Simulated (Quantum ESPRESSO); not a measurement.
## Electronic-structure run of PtS$_{2}$ (part 2 of 2)

PtS$_{2}$ (P-1, 3 atoms in the cell); Kohn-Sham DFT of a periodic cell, vdW-DF3-opt2, DFT+U, GBRV 1.5 PBE, no spin polarisation (Quantum ESPRESSO 7.5); cutoff 612.26 eV, 8×8×4 k-mesh, Gaussian smearing of 0.272 eV. The structure derives from an entry of the Crystallography Open Database. The settings are looser than a standard set-up, so the numbers are not reference values.

Geometry of the input (Å; fractional positions):
```
3.4539  0.0501  -0.0503
-1.6836  3.0986  0.0541
-0.0715  0.0476  5.0803
Pt 0.0000  0.0000  0.0000
S  0.6667  0.3333  0.7730
S  0.3333  0.6667  0.2270
```

Log, continued
```
     =================== HUBBARD OCCUPATIONS ===================
     ------------------------ ATOM    1 ------------------------
     Tr[ns(  1)] =   8.50982
     eigenvalues:
       0.691  0.704  0.951  0.952  0.957
     eigenvectors (columns):
       0.001  0.014  0.187 -0.026 -0.982
      -0.317  0.716 -0.534 -0.309 -0.084
      -0.760 -0.306 -0.245  0.514 -0.065
      -0.520 -0.239  0.389 -0.716  0.089
      -0.224  0.580  0.685  0.357  0.129
     occupation matrix ns (before diag.):
       0.956 -0.002  0.002  0.000 -0.003
      -0.002  0.798 -0.009 -0.000 -0.121
       0.002 -0.009  0.778 -0.122 -0.000
       0.000 -0.000 -0.122  0.867  0.004
      -0.003 -0.121 -0.000  0.004  0.855

     Number of occupied Hubbard levels =    8.5098

     WARNING!!! Modifying starting ns matrices according to input values

     =================== HUBBARD OCCUPATIONS ===================
     ------------------------ ATOM    1 ------------------------
     Tr[ns(  1)] =   8.00000
     eigenvalues:
      -0.000  1.000  1.000  1.000  1.000
     eigenvectors (columns):
      -0.982  0.016  0.049 -0.159  0.088
      -0.084  0.262  0.320  0.835  0.354
      -0.065 -0.942 -0.111  0.305  0.061
       0.089 -0.208  0.933 -0.282 -0.003
       0.129 -0.040 -0.116 -0.324  0.929
     occupation matrix ns (before diag.):
       0.036 -0.082 -0.064  0.087  0.127
      -0.082  0.993 -0.005  0.007  0.011
      -0.064 -0.005  0.996  0.006  0.008
       0.087  0.007  0.006  0.992 -0.011
       0.127  0.011  0.008 -0.011  0.983

     Number of occupied Hubbard levels =    8.0000

     negative rho (up, down):  1.785E-01 0.000E+00

     total energy              =    -258.71010351 Ry
     estimated scf accuracy    <       1.51735866 Ry

     iteration #  2     ecut=    45.00 Ry     beta= 0.30
     Davidson diagonalization with overlap
     ethr =  5.42E-03,  avg # of iterations =  1.9

     negative rho (up, down):  1.784E-01 0.000E+00

     total energy              =    -258.55871386 Ry
     estimated scf accuracy    <       0.42283556 Ry

     iteration #  3     ecut=    45.00 Ry     beta= 0.30
     Davidson diagonalization with overlap
     ethr =  1.51E-03,  avg # of iterations =  1.1

     negative rho (up, down):  1.759E-01 0.000E+00

     total energy              =    -258.74442892 Ry
     estimated scf accuracy    <       0.21384221 Ry

     iteration #  4     ecut=    45.00 Ry     beta= 0.30
     Davidson diagonalization with overlap
     ethr =  7.64E-04,  avg # of iterations =  1.1

     negative rho (up, down):  1.754E-01 0.000E+00

     total energy              =    -258.77288110 Ry
     estimated scf accuracy    <       0.02532478 Ry

     iteration #  5     ecut=    45.00 Ry     beta= 0.30
     Davidson diagonalization with overlap
     ethr =  9.04E-05,  avg # of iterations =  3.0

     negative rho (up, down):  1.753E-01 0.000E+00

     total energy              =    -258.77564175 Ry
     estimated scf accuracy    <       0.00299364 Ry

     iteration #  6     ecut=    45.00 Ry     beta= 0.30
     Davidson diagonalization with overlap
     ethr =  1.07E-05,  avg # of iterations =  4.6

     negative rho (up, down):  1.755E-01 0.000E+00

     total energy              =    -258.77586395 Ry
     estimated scf accuracy    <       0.00023041 Ry

     iteration #  7     ecut=    45.00 Ry     beta= 0.30
     Davidson diagonalization with overlap
     ethr =  8.23E-07,  avg # of iterations =  3.7

     negative rho (up, down):  1.755E-01 0.000E+00

     total energy              =    -258.77590013 Ry
     estimated scf accuracy    <       0.00004711 Ry

     iteration #  8     ecut=    45.00 Ry     beta= 0.30
     Davidson diagonalization with overlap
     ethr =  1.68E-07,  avg # of iterations =  1.7

     negative rho (up, down):  1.755E-01 0.000E+00

     total energy              =    -258.77591079 Ry
     estimated scf accuracy    <       0.00000355 Ry

     iteration #  9     ecut=    45.00 Ry     beta= 0.30
     Davidson diagonalization with overlap
     ethr =  1.27E-08,  avg # of iterations =  3.9

     negative rho (up, down):  1.755E-01 0.000E+00

     total energy              =    -258.77591209 Ry
     estimated scf accuracy    <       0.00000061 Ry

     iteration # 10     ecut=    45.00 Ry     beta= 0.30
     Davidson diagonalization with overlap
     ethr =  2.19E-09,  avg # of iterations =  1.8

     negative rho (up, down):  1.755E-01 0.000E+00

     total energy              =    -258.77591219 Ry
     estimated scf accuracy    <       0.00000007 Ry

     iteration # 11     ecut=    45.00 Ry     beta= 0.30
     Davidson diagonalization with overlap
     ethr =  2.51E-10,  avg # of iterations =  2.5

     negative rho (up, down):  1.755E-01 0.000E+00

     total energy              =    -258.77591221 Ry
     estimated scf accuracy    <       0.00000001 Ry

     iteration # 12     ecut=    45.00 Ry     beta= 0.30
     Davidson diagonalization with overlap
     ethr =  4.51E-11,  avg # of iterations =  1.9

     negative rho (up, down):  1.755E-01 0.000E+00

     End of self-consistent calculation

     =================== HUBBARD OCCUPATIONS ===================
     ------------------------ ATOM    1 ------------------------
     Tr[ns(  1)] =   9.31283
     eigenvalues:
       0.847  0.852  0.985  0.986  0.987
     eigenvectors (columns):
       0.020 -0.006  0.761 -0.241 -0.602
       0.730  0.210 -0.431 -0.196 -0.446
      -0.194  0.768  0.036 -0.554  0.253
      -0.173  0.585 -0.011  0.727 -0.316
       0.632  0.154  0.483  0.263  0.525
     occupation matrix ns (before diag.):
       0.986 -0.001  0.001  0.001 -0.002
      -0.001  0.906 -0.002  0.001 -0.068
       0.001 -0.002  0.902 -0.065  0.001
       0.001  0.001 -0.065  0.936  0.003
      -0.002 -0.068  0.001  0.003  0.927

     Number of occupied Hubbard levels =    9.3128

     Number of k-points >= 100: set verbosity='high' to print the bands.

     the Fermi energy is    10.8448 ev

!    total energy              =    -258.77591223 Ry
     estimated scf accuracy    <          1.9E-10 Ry
     smearing contrib. (-TS)   =      -0.00021939 Ry
     internal energy E=F+TS    =    -258.77569284 Ry

     The total energy is F=E-TS. E is the sum of the following terms:
     one-electron contribution =    -100.18118086 Ry
     hartree contribution      =      65.31435106 Ry
     xc contribution           =     -73.85755672 Ry
     ewald contribution        =    -150.14974754 Ry
     Hubbard energy            =       0.09844122 Ry

     convergence has been achieved in  12 iterations

     negative rho (up, down):  1.755E-01 0.000E+00

     Forces acting on atoms (cartesian axes, Ry/au):

     atom    1 type  1   force =    -0.00000010    0.00000009    0.00000067
     atom    2 type  2   force =    -0.03021422    0.02568033   -0.05305084
     atom    3 type  2   force =     0.03021432   -0.02568043    0.05305017

     Total force =     0.093667     Total SCF correction =     0.000016

     Computing stress (Cartesian axis) and pressure

     negative rho (up, down):  1.755E-01 0.000E+00
          total   stress  (Ry/bohr**3)                   (kbar)     P=       96.52
   0.00110043  -0.00036355   0.00038228          161.88      -53.48       56.24
  -0.00036355   0.00033865  -0.00033564          -53.48       49.82      -49.37
   0.00038228  -0.00033564   0.00052940           56.24      -49.37       77.88

=------------------------------------------------------------------------------=
   JOB DONE.
=------------------------------------------------------------------------------=
```

File pp_potential.out
```
This program is part of the open-source Quantum ESPRESSO suite
     for quantum simulation of materials; please cite
         "P. Giannozzi et al., J. Phys.:Condens. Matter 21 395502 (2009);
         "P. Giannozzi et al., J. Phys.:Condens. Matter 29 465901 (2017);
         "P. Giannozzi et al., J. Chem. Phys. 152 154105 (2020);
          URL
     in publications or presentations arising from this work. More details at

     ./tmp/pwscf.save/

     IMPORTANT: XC functional enforced from input :
     Exchange-correlation= VDW-DF3-OPT2
                           (   1   4  46   0   4   0   0)
     Any further DFT definition will be discarded
     Please, verify this is what you really want

     G-vector sticks info
     --------------------
     sticks:   dense  smooth     PW     G-vecs:    dense   smooth      PW
     Sum        1103     551    179                42651    15079    2821

     Using Slab Decomposition

     Check: negative core charge=   -0.000001

     negative rho (up, down):  1.755E-01 0.000E+00

     %%%%%%%%%%%%%%%%%%%%%%%%%%%%%%%%%%%%%%%%%%%%%%%%%%%%%%%%%%%%%%%%%%%%%%%%
     %                                                                      %
     % You are using vdW-DF, which was implemented by the Thonhauser group. %
     % Please cite the following two papers that made this development      %
     % possible and the two reviews that describe the various versions:     %
     %                                                                      %
     %   T. Thonhauser et al., PRL 115, 136402 (2015).                      %
     %   T. Thonhauser et al., PRB 76, 125112 (2007).                       %
     %   K. Berland et al., Rep. Prog. Phys. 78, 066501 (2015).             %
     %   D.C. Langreth et al., J. Phys.: Condens. Matter 21, 084203 (2009). %
     %                                                                      %
     % If you are calculating stress with vdW-DF, please also cite:         %
     %                                                                      %
     %   R. Sabatini et al., J. Phys.: Condens. Matter 24, 424209 (2012).   %
     %                                                                      %
     %%%%%%%%%%%%%%%%%%%%%%%%%%%%%%%%%%%%%%%%%%%%%%%%%%%%%%%%%%%%%%%%%%%%%%%%

     %%%%%%%%%%%%%%%%%%%%%%%%%%%%%%%%%%%%%%%%%%%%%%%%%%%%%%%%%%%%%%%%%%%%%%%%
     %                                                                      %
     %  vdW-DF NEWS:                                                        %
     %                                                                      %
     %  * vdW-DF3 is now available. DOI: 10.1021/acs.jctc.0c00471           %
     %    use with input_dft = 'vdW-DF3-opt1' or 'vdW-DF3-opt2'             %
     %                                                                      %
     %  * Unscreened and range-separated hybrid vdW-DF-cx functionals       %
     %    DOI: 10.1063/1.4986522 and 10.1088/1361-648X/ac2ad2               %
     %    use with input_dft = 'vdW-DF-cx0'    and 'vdW-DF-ahcx'            %
     %  * Unscreened and range-separated hybrid vdW-DF2-b86r functionals    %
     %    DOI: 10.1063/1.4986522 and DOI: 10.1103/PhysRevX.12.041003        %
     %    use with input_dft = 'vdW-DF2-br0' and 'vdW-DF2-ahbr'             %
     %                                                                      %
     %%%%%%%%%%%%%%%%%%%%%%%%%%%%%%%%%%%%%%%%%%%%%%%%%%%%%%%%%%%%%%%%%%%%%%%%

     Calling punch_plot, plot_num =  11
     Writing data to file  potential.dat
     Reading data from file  potential.dat

     Writing data to be plotted to file potential.cube
     Plot Type: 3D                     Output format: Gaussian cube

=------------------------------------------------------------------------------=
   JOB DONE.
=------------------------------------------------------------------------------=
```

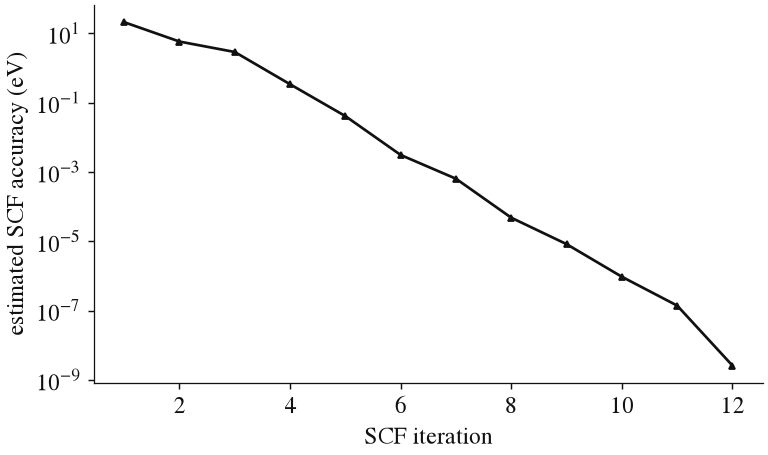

Fig. 1: Convergence of the self-consistent field: estimated SCF accuracy against the iteration. The field takes 12 iterations in all.

Key numbers

| quantity | value |
| --- | --- |
| outcome | converged |
| space group (tolerance 0.01 Å) | P-1 (2) |
| electrons treated | 28 |
| free energy | −3520.8256 eV |
| Fermi energy | 10.845 eV |
| gap on the k-point mesh | 0.57 eV |
| gap on the band path | 0.45 eV |
| pressure | 9.65 GPa |
| largest force (length of the vector) | 1.703 eV/Å |
| wall time | 7.6 min |
| peak memory | 0.3 GiB |

Notes

Settings noted for this run: nosym set to true; smearing set to gaussian (from fixed); width set to 0.272. The settings depart from the standard set-up of this series, which can bear on the numbers. Further notes kept with the run: potentials made for another functional; eigenvalues not converged. Notes on the run: negative rho. Points of doubt noted for this run: potentials made for another functional. The mesh needn't hold the band edges, so the true gap of this method can differ. Spin–orbit coupling is left out, which matters for Pt.

Hardware: one thread of AMD EPYC 7B13 (Zen 3). The host was shared with other jobs.
